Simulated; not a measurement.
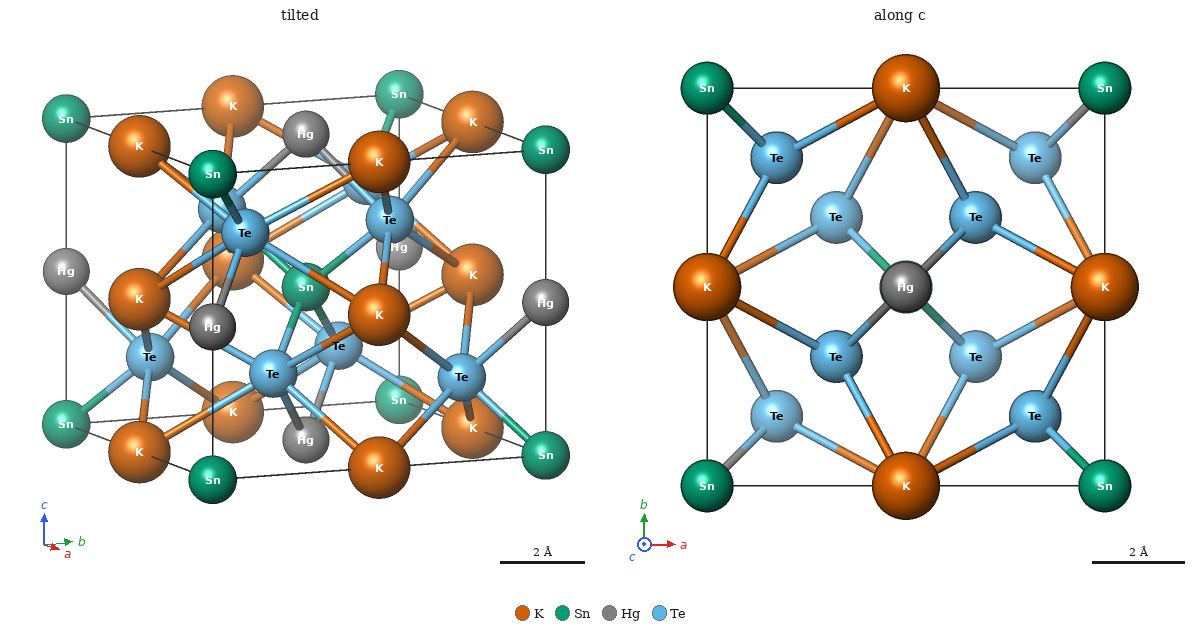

Ball-and-stick drawing of the structure, looking slightly off an axis and along the c axis. The lines enclose the conventional unit cell; boundary atoms appear with their images.

K2SnHgTe4, space group I-42m (No. 121), a = 8.707 Å, b = 8.707 Å, c = 7.420 Å, α = 90.00°, β = 90.00°, γ = 90.00°. Starting structure: a structure listed in the Materials Project. Earlier steps of the study, as a rule a relaxation of our own, may have changed the cell and positions, so they can lie some per cent off the listed ones. It went into a calculation with the program.

This one geometry was computed with an electronic-structure code (DFT, plane waves, PAW) at five levels of theory: PBE, HSE06, PBE with spin-orbit coupling, PBE0 and r2SCAN. It was relaxed beforehand with r2SCAN.

### How does the band gap change with the level of theory?

PBE with spin-orbit coupling: a gap of 0.41 eV, indirect; PBE: a gap of 0.52 eV, indirect; r2SCAN: a gap of 0.77 eV, indirect; HSE06: a gap of 1.18 eV, indirect; PBE0: a gap of 1.82 eV, indirect.

### Collect the results in a table.

| level | cutoff (eV) | k-mesh of the run's cell | gap (eV) | pressure (GPa) |
| --- | --- | --- | --- | --- |
| PBE | 420 | 4×4×4 | 0.52 | 0.9 |
| HSE06 | 420 | 4×4×4 | 1.18 | -0.2 |
| PBE with spin-orbit coupling | 420 | 4×4×4 | 0.41 | 0.9 |
| PBE0 | 420 | 4×4×4 | 1.82 | -0.3 |
| r2SCAN | 500 | 4×4×4 | 0.77 | 0.0 |

Gaps are taken on the k-mesh or band path of each run.

Timing: 5 timed runs behind this (inputs of 8 atoms) took 16 s to 5.7 min of wall time each (median 80 s), on 4 threads of Arm Neoverse V2. For example: r2SCAN single point, 16 s; PBE band structure, 23 s; HSE06 single point, 5.4 min; PBE0 single point, 5.7 min. Each time covers all that its run computed. The hosts were shared with other jobs. The program was a development build.
